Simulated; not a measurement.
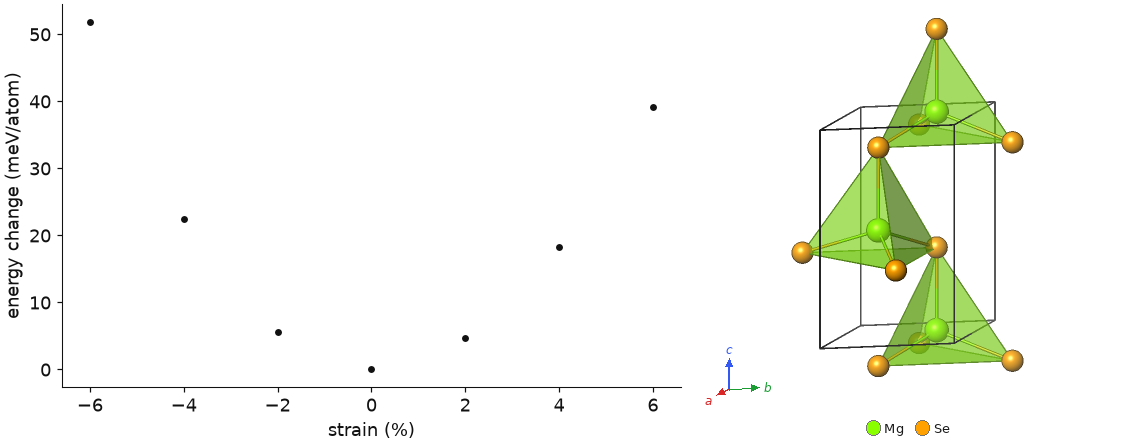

Plotted: energy change against strain for MgSe, space group P6_3mc (No. 186). The cell is drawn beside the plot.

Starting cell:
```
CELL_PARAMETERS angstrom
4.25565 0.00000 0.00000
-2.12783 3.68550 0.00000
0.00000 0.00000 6.86488
ATOMIC_POSITIONS crystal
Mg 0.66667 0.33333 0.49810
Mg 0.33333 0.66667 0.99810
Se 0.66667 0.33333 0.87690
Se 0.33333 0.66667 0.37690
```

Calculation: energy, stress and cell of a relaxed crystal along a series of strains, atoms and what the cell freedom names relaxed within the symmetry; plane waves with PAW datasets, Γ-centred k mesh; energies extrapolated to zero smearing. Level: PBE, no spin polarisation.

wave cutoff 420 eV; k mesh 6×6×4; occupations Gaussian; smearing width 0.02 eV; strain kind biaxial in the ab plane; cell freedom length and tilt of c free.

From this curve and the settings, what does the calculation give for the band gap, volume change and c/a at the same points?

The band gap stays open and runs from 2.428 eV at strain −6 % to 1.906 eV at 6 %, with its largest value, 2.617 eV, at −2 %. The volume change rises from −7.14 % at strain −6 % to 4.76 % at 6 %. The c/a falls from 1.8034 at strain −6 % to 1.4188 at 6 %.

| strain (%) | band gap (eV) | volume change (%) | c/a |
| --- | --- | --- | --- |
| −6 | 2.428 | −7.14 | 1.8034 |
| −4 | 2.558 | −4.63 | 1.7389 |
| −2 | 2.617 | −2.21 | 1.6760 |
| 0 | 2.560 | 0.00 | 1.6131 |
| 2 | 2.335 | 2.10 | 1.5519 |
| 4 | 2.113 | 3.81 | 1.4887 |
| 6 | 1.906 | 4.76 | 1.4188 |

Wall times with 4 atoms in the input: PBE single point, 4.7 s on one thread of Intel Xeon Platinum 8375C (Ice Lake); PBE cell relaxation (6 runs), 24 to 40 s each on one thread of Arm Neoverse V2. Launch command: `dft run input.yaml --threads 1 --pin off --max-ram 2560MiB --backend cpu --events-out ev --progress --plain --runs-dir out`. This isn't a like-for-like benchmark. The hosts were shared, and the program was a development build.
